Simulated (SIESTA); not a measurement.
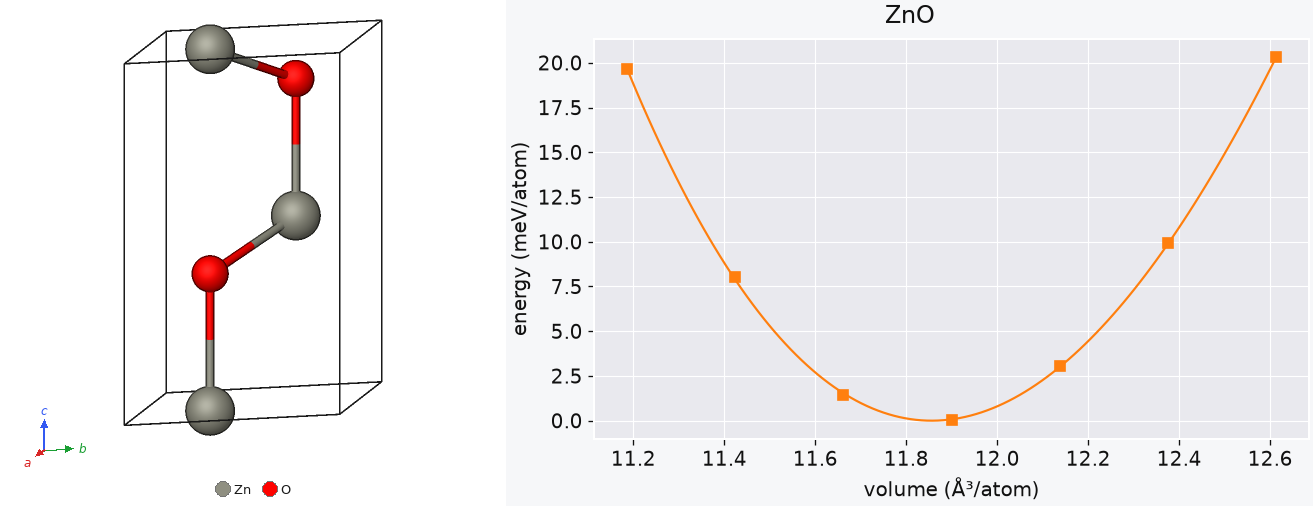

The plot gives the computed energy against volume for ZnO, space group P6_3mc (No. 186). The conventional cell is drawn beside the plot.

The given structure:
```
CELL_PARAMETERS angstrom
3.24931 0.00000 0.00000
-1.62465 2.81398 0.00000
0.00000 0.00000 5.20571
ATOMIC_POSITIONS crystal
Zn 0.66667 0.33333 0.00000
Zn 0.33333 0.66667 0.50000
O 0.33333 0.66667 0.87901
O 0.66667 0.33333 0.37901
```

Calculation (SIESTA 5.4.2): DFT in numerical atomic orbitals with pseudopotentials, no spin polarisation; energies at scaled volumes of the given cell, shape and fractions fixed, counted from the fit's minimum, third-order Birch-Murnaghan fit. Level: PBEsol.

- k mesh: 9×9×5
- occupations: Fermi–Dirac
- smearing width: 0.05 eV
- potentials: PseudoDojo 0.4 standard, converted to PSML, two zetas on semicore shells
- program settings: basis DZP, mesh cutoff 800 Ry

This calculation gives: equilibrium volume 11.86 Å³/atom and bulk modulus 150 GPa.

Now the level changes from PBEsol to PBE. What happens?

The equilibrium volume rises from 11.86 to 12.38 Å³/atom (+4.4 %) and the bulk modulus falls from 150 to 136 GPa (−9.3 %).

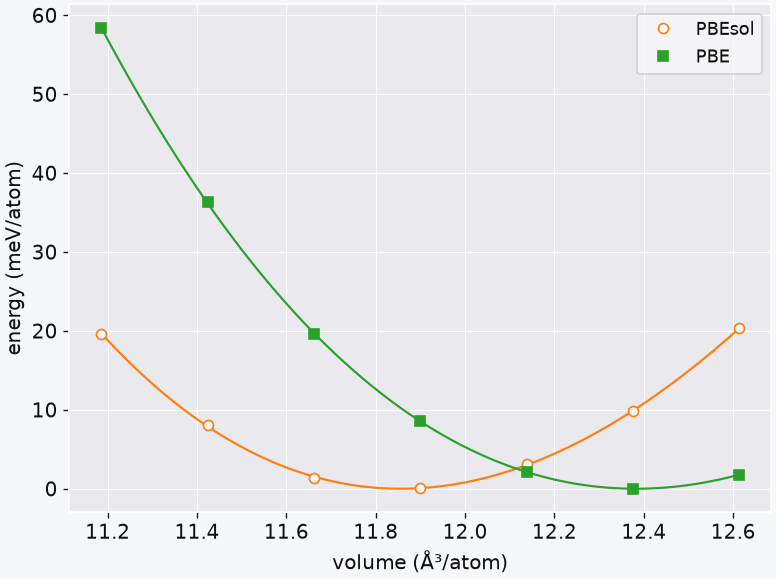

The two results together.

For both, limits of the calculation: mulliken charges mean little with such far-reaching orbitals; short basis over semicore shells; valence orbitals made in semicore potential; the atomic fractions, and in a volume scan the shape, are frozen while scaling, which makes layered, chain and framework solids too stiff.

V0 and the bulk modulus come from third-order Birch–Murnaghan fits.

Wall-clock times with 4 atoms in the input: PBEsol single point (7 runs), 30 to 33 s each; PBE single point (7 runs), 37 to 41 s each; PBEsol equation of state, 3.7 min; PBE equation of state, 4.5 min. They ran on one thread of Arm Neoverse V1 or Arm Neoverse V2. This isn't a like-for-like benchmark. The hosts were shared with other jobs.
